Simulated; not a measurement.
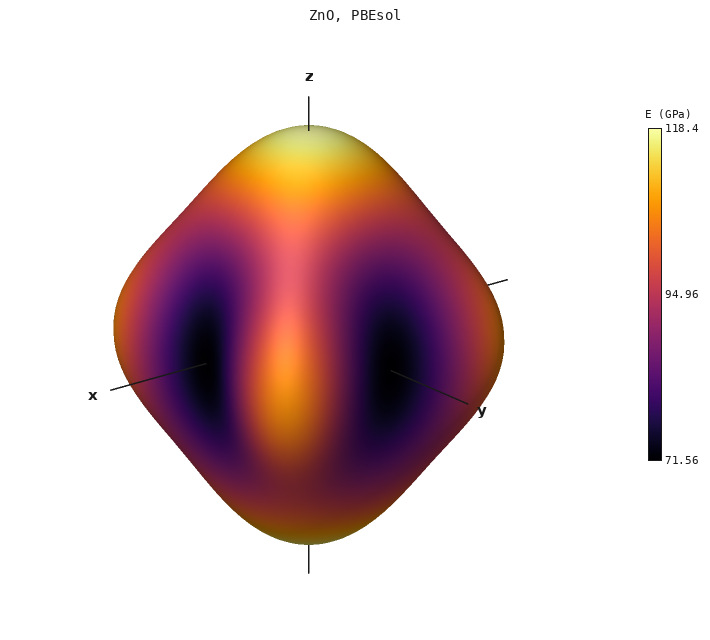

Young's modulus as a surface whose radius and colour give its value in each direction for ZnO, space group P4_2/mnm (No. 136).

Over all directions E runs from 72 to 118 GPa, a ratio of 1.65. E is 72 GPa along x, 72 GPa along y and 118 GPa along z, and 97 GPa along the body diagonal x + y + z. The Hill averages are K = 134 GPa and G = 34 GPa, Poisson's ratio 0.38; K/G = 3.97.

Method: elastic stress-strain coefficients at zero temperature from small strains of the given cell, Voigt order xx yy zz yz xz xy, Cartesian axes of the cell vectors; plane waves with PAW datasets, Γ-centred k mesh. Level: PBEsol, no spin polarisation.

wave cutoff 420 eV; k mesh 6×6×8; occupations fixed; ions relaxed; strain amplitude 0.002.

Starting cell:
```xyz
8
Lattice="5.5159 0.0000 0.0000 0.0000 5.5159 0.0000 0.0000 0.0000 3.2399" Properties=species:S:1:pos:R:3 pbc="T T T"
Zn    1.0036    1.0036    1.6199
Zn    4.5122    4.5122    1.6199
Zn    3.7616    1.7543    0.0000
Zn    1.7543    3.7616    0.0000
O     4.5125    1.0033    1.6199
O     1.0033    4.5125    1.6199
O     3.7613    3.7613    0.0000
O     1.7546    1.7546    0.0000
```

Time and hardware: the PBEsol elastic-constant run behind this (8 atoms in its input) took 13 min of wall time on 2 threads of Intel Xeon at 2.5 GHz (Skylake/Cascade Lake), with a peak memory of 0.71 GiB. The host was shared, so the time is rough. The program was a development build.
